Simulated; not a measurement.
**What a change does: single-point calculation on Zr$_{3}$S$_{2}$**

System: Zr$_{3}$S$_{2}$ (5 atoms in the cell).
Method of run A: DFT, PBE, plane waves, PAW, no spin polarisation.

The structure derives from a Materials Project entry. Text and figures count atoms from 1; the logs count them from 0 in places.

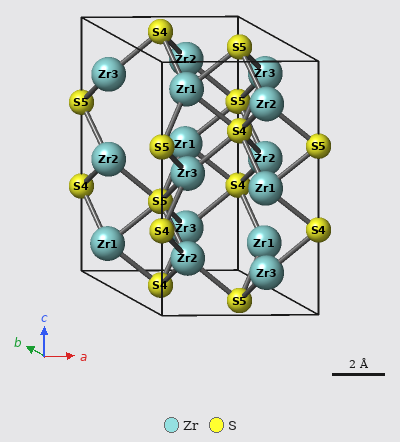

Figure 1. The structure (ball-and-stick view of the cell 3 times as large as that of the calculation, set on its symmetry axes, seen at an oblique angle; atoms are numbered from 1 in the order of the input). An atom can appear more than once, as a periodic image. Near neighbours in the periodic cell (some may lie outside the picture): Zr has 4 S at 2.67 to 2.68 Å; S has 6 Zr at 2.67 to 2.68 Å.

## Input, run A
```yaml
crystal:
  lattice:
    - [3.0399724269, 1.7551288991, 3.4803742106]
    - [-3.0399724269, 1.7551288991, 3.4803742106]
    - [0.0, -3.510257798, 3.4803742107]
  atoms:
    - { symbol: Zr, position: [0.1621066357, 0.8378933643, 0.5] }
    - { symbol: Zr, position: [0.5, 0.1621066357, 0.8378933643] }
    - { symbol: Zr, position: [0.8378933643, 0.5, 0.1621066357] }
    - { symbol: S, position: [0.3347765468, 0.3347765468, 0.3347765468] }
    - { symbol: S, position: [0.6652234532, 0.6652234532, 0.6652234532] }
kpoints:
  mp_grid: { grid: [12, 12, 12] }
hamiltonian:
  xc: pbe
scf:
  occupations: { method: gaussian, width: 0.15 }
  n_extra_bands: 8
output:
  forces: true
  eigenvalues: true
  stress: true
accuracy: medium
```

Command:
```bash
dft run input.yaml --threads 2 --pin off --max-ram 5120MiB --backend cpu --events-out ev --progress --plain --runs-dir out
```

Hardware: 2 threads of Arm Neoverse V1, 24 GiB of memory available, shared host.

## Output, shortened to warnings, some set-up lines, iterations and results (run A)
```
Basis set: ecut = 420 eV, 2159 PW (Γ), exchange–correlation on 72×72×72 points (8 copies of the dense FFT grid, shifted against one another)
Symmetry: 6 space group operations
k-points: 189 of 1728 (time reversal used)
Initial density: superposition of atomic densities (neutral atoms: chi_scale 0, normalization atom), corrected by the library's trained network
[...]
SCF iter   1: F=—  HF=-14360.751202 eV  |F-HF|=—  |Δ(HF+E_count)|=         —  Δρ=6.21e-3  dr2=7.12e-2  ethr=1.77e-3  ⟨swp⟩=5.0  Hψ=24575  notcnv=0
SCF iter   2: F=—  HF=-14360.742864 eV  |F-HF|=—  |Δ(HF+E_count)|=   8.34e-3  Δρ=3.65e-3  dr2=2.70e-2  ethr=1.48e-4  ⟨swp⟩=1.0  Hψ=7560  notcnv=0
SCF iter   3: F=—  HF=-14360.739914 eV  |F-HF|=—  |Δ(HF+E_count)|=   2.95e-3  Δρ=6.74e-4  dr2=1.07e-3  ethr=5.63e-5  ⟨swp⟩=2.0  Hψ=7576  notcnv=0
SCF iter   4: F=—  HF=-14360.739765 eV  |F-HF|=—  |Δ(HF+E_count)|=   1.49e-4  Δρ=1.80e-4  dr2=7.27e-5  ethr=2.22e-6  ⟨swp⟩=2.1  Hψ=6789  notcnv=0
SCF iter   5: F=—  HF=-14360.739798 eV  |F-HF|=—  |Δ(HF+E_count)|=   3.29e-5  Δρ=4.87e-5  dr2=4.42e-6  ethr=1.51e-7  ⟨swp⟩=2.7  Hψ=8798  notcnv=0
SCF iter   6: F=—  HF=-14360.739798 eV  |F-HF|=—  |Δ(HF+E_count)|=   3.42e-7  Δρ=1.49e-5  dr2=4.06e-7  ethr=9.21e-9  ⟨swp⟩=2.3  Hψ=7479  notcnv=0
SCF iter   7: F=-14360.739798 eV  HF=-14360.739798 eV  |F-HF|=2.00e-9  |Δ(HF+E_count)|=   3.60e-8  Δρ=2.87e-6  dr2=9.32e-9  ethr=2.08e-10  ⟨swp⟩=8.6  Hψ=23272  notcnv=0
SCF 1 converged in 7 iterations: F = -14360.739798 eV  dr2 = 9.32e-9
SCF converged after 7 iterations
Free energy (F): -14360.739798 eV
Harris-Foulkes:  -14360.739798 eV  (|F-HF|=2.00e-9)
Internal energy: -14360.707115 eV  (E = F + TS)
E sigma→0 (E₀):  -14360.723456 eV
Entropy (-TS):   -0.032683 eV (-6.537 meV/atom)
Fermi energy:    11.465837 eV
--- Per-component energies (eV) ---
  E_band       = -360.346633
  E_kinetic    = 1207.900526
  E_local      = -2403.657374  (includes V_loc(G=0)·N_el)
  E_nonlocal   = 295.157688
  E_hartree    = 768.348512
  E_xc         = -677.800855
  E_vxc        = -746.061703  (∫ρ·V_xc dr)
  E_paw        = -10062.262828  (= ΣΔE_a)
  E_vpaw       = -250.383449  (= ΣTr[D̂ρ^β])
  E_aug_tail   = 0.000075  (compensation charges beyond the density's cutoff)
  E_ewald      = -3488.392858
  E_smearing   = -0.032683  (= −TS)
  E_closure    = -0.000000  (closes the sum)
  Σ components = -14360.739798   (vs F -14360.739798, Δ=0.00e0)
--- Forces (eV/Å), atoms counted from 1 ---
  atom   1  Zr     0.25709336     0.00000000     0.00000000
  atom   2  Zr    -0.12854668     0.22264938    -0.00000000
  atom   3  Zr    -0.12854668    -0.22264938     0.00000000
  atom   4  S      0.00000000    -0.00000000    -0.05076179
  atom   5  S      0.00000000     0.00000000     0.05076179
  max |Σ_I F_I| component: 2.78e-16 eV/Å
--- Stress (GPa, compression-positive) ---
      -10.375343       0.000000       0.000000
        0.000000     -10.375343       0.000000
        0.000000       0.000000      -7.120612
  P = ⅓ Tr σ = -9.2904 GPa (-92.904 kbar)
```

The input of run B differs as follows (lines with − go, lines with + come):
```diff
+basis:
+  ecutwfc: 420
-  n_extra_bands: 8
-accuracy: medium
```

How does run B compare with run A?

The energy doesn't change within 0.01 meV per atom. The number of SCF iterations is the same.

## Output, shortened to warnings, some set-up lines, iterations and results (run B)
```
Basis set: ecut = 420 eV, 2159 PW (Γ), exchange–correlation on 72×72×72 points (8 copies of the dense FFT grid, shifted against one another)
Symmetry: 6 space group operations
k-points: 189 of 1728 (time reversal used)
Initial density: superposition of atomic densities (neutral atoms: chi_scale 0, normalization atom), corrected by the library's trained network
[...]
SCF iter   1: F=—  HF=-14360.751069 eV  |F-HF|=—  |Δ(HF+E_count)|=         —  Δρ=6.20e-3  dr2=7.12e-2  ethr=1.77e-3  ⟨swp⟩=4.2  Hψ=21819  notcnv=0
SCF iter   2: F=—  HF=-14360.741888 eV  |F-HF|=—  |Δ(HF+E_count)|=   9.18e-3  Δρ=3.49e-3  dr2=2.35e-2  ethr=1.48e-4  ⟨swp⟩=1.0  Hψ=6995  notcnv=0
SCF iter   3: F=—  HF=-14360.739983 eV  |F-HF|=—  |Δ(HF+E_count)|=   1.90e-3  Δρ=8.05e-4  dr2=1.67e-3  ethr=4.89e-5  ⟨swp⟩=2.0  Hψ=7382  notcnv=0
SCF iter   4: F=—  HF=-14360.739761 eV  |F-HF|=—  |Δ(HF+E_count)|=   2.22e-4  Δρ=1.99e-4  dr2=7.46e-5  ethr=3.47e-6  ⟨swp⟩=2.0  Hψ=7278  notcnv=0
SCF iter   5: F=—  HF=-14360.739798 eV  |F-HF|=—  |Δ(HF+E_count)|=   3.74e-5  Δρ=4.87e-5  dr2=4.48e-6  ethr=1.55e-7  ⟨swp⟩=2.1  Hψ=7127  notcnv=0
SCF iter   6: F=—  HF=-14360.739798 eV  |F-HF|=—  |Δ(HF+E_count)|=   1.97e-7  Δρ=1.56e-5  dr2=4.82e-7  ethr=9.33e-9  ⟨swp⟩=2.7  Hψ=9247  notcnv=0
SCF iter   7: F=-14360.739798 eV  HF=-14360.739798 eV  |F-HF|=8.68e-10  |Δ(HF+E_count)|=   5.19e-8  Δρ=3.38e-6  dr2=1.40e-8  ethr=2.08e-10  ⟨swp⟩=5.3  Hψ=21718  notcnv=0
SCF 1 converged in 7 iterations: F = -14360.739798 eV  dr2 = 1.40e-8
SCF converged after 7 iterations
Free energy (F): -14360.739798 eV
Harris-Foulkes:  -14360.739798 eV  (|F-HF|=8.68e-10)
Internal energy: -14360.707115 eV  (E = F + TS)
E sigma→0 (E₀):  -14360.723456 eV
Entropy (-TS):   -0.032683 eV (-6.537 meV/atom)
Fermi energy:    11.465842 eV
--- Per-component energies (eV) ---
  E_band       = -360.346383
  E_kinetic    = 1207.900364
  E_local      = -2403.656745  (includes V_loc(G=0)·N_el)
  E_nonlocal   = 295.157538
  E_hartree    = 768.348105
  E_xc         = -677.800885
  E_vxc        = -746.061738  (∫ρ·V_xc dr)
  E_paw        = -10062.262709  (= ΣΔE_a)
  E_vpaw       = -250.383443  (= ΣTr[D̂ρ^β])
  E_aug_tail   = 0.000075  (compensation charges beyond the density's cutoff)
  E_ewald      = -3488.392858
  E_smearing   = -0.032683  (= −TS)
  E_closure    = -0.000000  (closes the sum)
  Σ components = -14360.739798   (vs F -14360.739798, Δ=0.00e0)
--- Forces (eV/Å), atoms counted from 1 ---
  atom   1  Zr     0.25710407     0.00000000     0.00000000
  atom   2  Zr    -0.12855203     0.22265865    -0.00000000
  atom   3  Zr    -0.12855203    -0.22265865     0.00000000
  atom   4  S      0.00000000    -0.00000000    -0.05076437
  atom   5  S      0.00000000     0.00000000     0.05076437
  max |Σ_I F_I| component: 2.22e-16 eV/Å
--- Stress (GPa, compression-positive) ---
      -10.375377       0.000000       0.000000
        0.000000     -10.375377       0.000000
        0.000000       0.000000      -7.120615
  P = ⅓ Tr σ = -9.2905 GPa (-92.905 kbar)
```

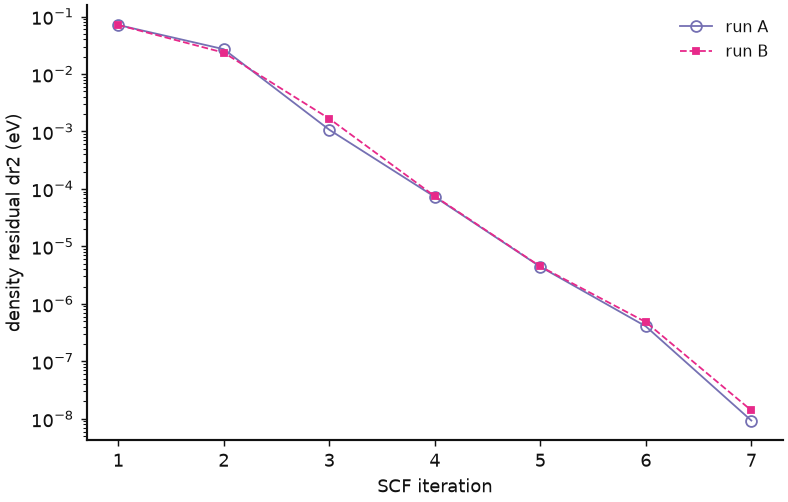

Figure 2. Convergence of the two runs: density residual dr2 against the SCF iteration. Run A takes 7 iterations in all, and run B takes 7.

## The two runs side by side

| quantity | run A | run B |
| --- | --- | --- |
| outcome | converged | converged |
| free energy per atom (eV) | −2872.1480 | −2872.1480 |
| energy per atom, smearing taken to zero (eV) | −2872.1447 | −2872.1447 |
| gap on the mesh (eV) | 0.00 | 0.00 |
| pressure (GPa) | −9.29 | −9.29 |
| largest force (eV/Å) | 0.257 | 0.257 |
| SCF iterations | 7 | 7 |
| irreducible k-points | 189 | 189 |
| plane waves at Γ | 2159 | 2159 |
| wall time (shared host) | 26 s | 25 s |

For both runs: The cell is under a tension of 9.3 GPa at this level, so it is not at its volume of zero pressure.
